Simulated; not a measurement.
System: Si₂Mo, space group I4/mmm (No. 139).

Starting cell:
```
CELL_PARAMETERS angstrom
-1.60000 1.60000 3.93050
1.60000 -1.60000 3.93050
1.60000 1.60000 -3.93050
ATOMIC_POSITIONS crystal
Si 0.33300 0.33300 0.00000
Si 0.66700 0.66700 0.00000
Mo 0.00000 0.00000 0.00000
```

One of the inputs:
```
crystal:
  lattice:
    - [-1.6053156537, 1.6053156537, 3.9435582355]
    - [1.6053156537, -1.6053156537, 3.9435582355]
    - [1.6053156537, 1.6053156537, -3.9435582355]
  atoms:
    - { symbol: Si, position: [0.333, 0.333, 0.0] }
    - { symbol: Si, position: [0.667, 0.667, 0.0] }
    - { symbol: Mo, position: [0.0, 0.0, 0.0] }
kpoints:
  mp_grid: { grid: [16, 16, 16] }
scf:
  occupations: { method: fermi_dirac, width: 0.08 }
hamiltonian:
  xc: pbesol
  pseudopotentials: { kind: all_electron, datasets: crystal }
output:
  forces: true
  stress: true
  eigenvalues: true
  efg: { contact_densities: true }
```

Command:
```bash
dft run input.yaml --threads 1 --pin off --max-ram 4096MiB --backend cpu --events-out ev --progress --plain --runs-dir out
```

Method: periodic Kohn-Sham DFT of a crystal at fixed atoms, scaled to the stated factor times the given cell; pressure positive in compression. Level: PBEsol.

method all-electron PAW; relativity scalar; k mesh 16×16×16; occupations Fermi–Dirac; smearing width 0.08 eV; nucleus Gaussian.

V(given) is 13.42 Å³/atom.

Describe the result: the pressure against V/V(given). The V/V(given) takes the values 0.94, 0.98, 1.01, 1.04.

The pressure falls from 12.2 GPa at V/V(given) 0.94 to −10.2 GPa at 1.04, and changes sign near 0.99.

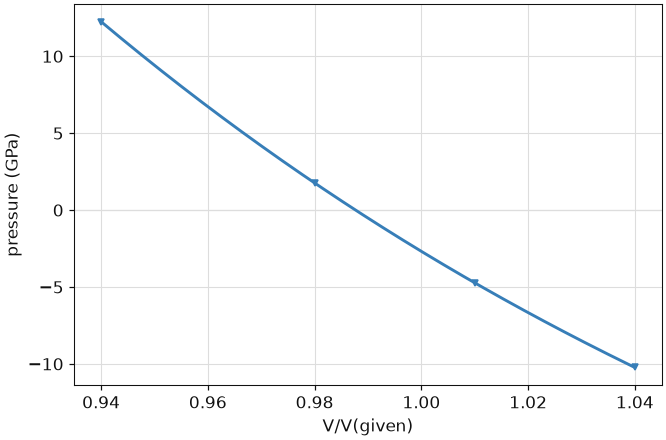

Note: field gradient without spin-orbit coupling on heavy atoms; no gap: field gradients move with the k mesh; shape and atomic fractions are frozen while scaling, which makes layered, chain and framework solids too stiff.

Time and hardware: 4 timed runs behind this (inputs of 3 atoms) took 27 to 39 s of wall time each, on one thread of Arm Neoverse V2. The hosts were shared, so the times are rough. The program was a development build.
